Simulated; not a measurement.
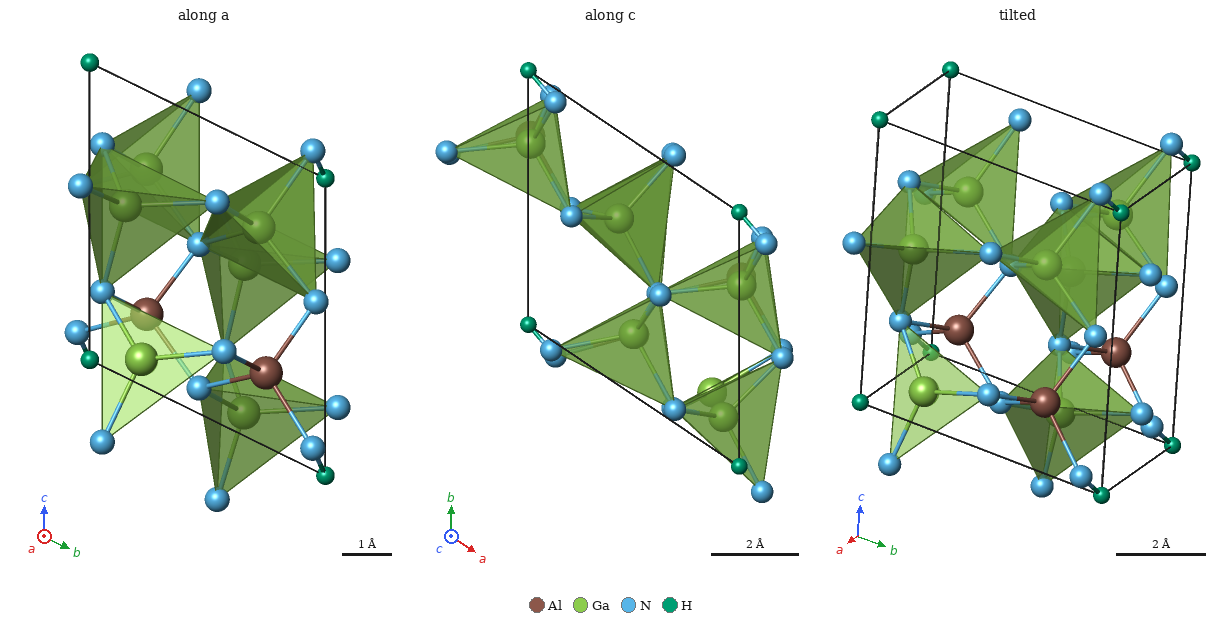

A polyhedral rendering, viewed along the a axis, along the c axis and slightly off an axis. The simulation cell is drawn as a box. Some neighbours outside the box are added.

The lattice constants are a = 6.098 Å, b = 6.098 Å, c = 6.389 Å, α = 105.16°, β = 105.23°, γ = 116.80°.

The composition is Al₂Ga₆HN₈.

**What are the neighbours of H?**

One N at about 1.0 Å.

**To which atoms is each Al bonded?**

Four N in a distorted tetrahedral arrangement at about 1.9 Å.

**What extended units do the bonds make?**

The bonds build a three-dimensional framework.

Provenance: a structure listed in the Materials Project, repeated into a supercell with a point defect put in. Later steps of the study changed the cell or its atoms. The atoms were relaxed in a fixed cell with DFT PBE, scalar-relativistic, plane waves, PAW.

The PBE relaxation behind this (17 atoms in its input) took 5.6 min of wall time on 4 threads of AMD EPYC (Zen 3), with a peak memory of 0.63 GiB. The host was shared, so the time is rough. The program was a development build.
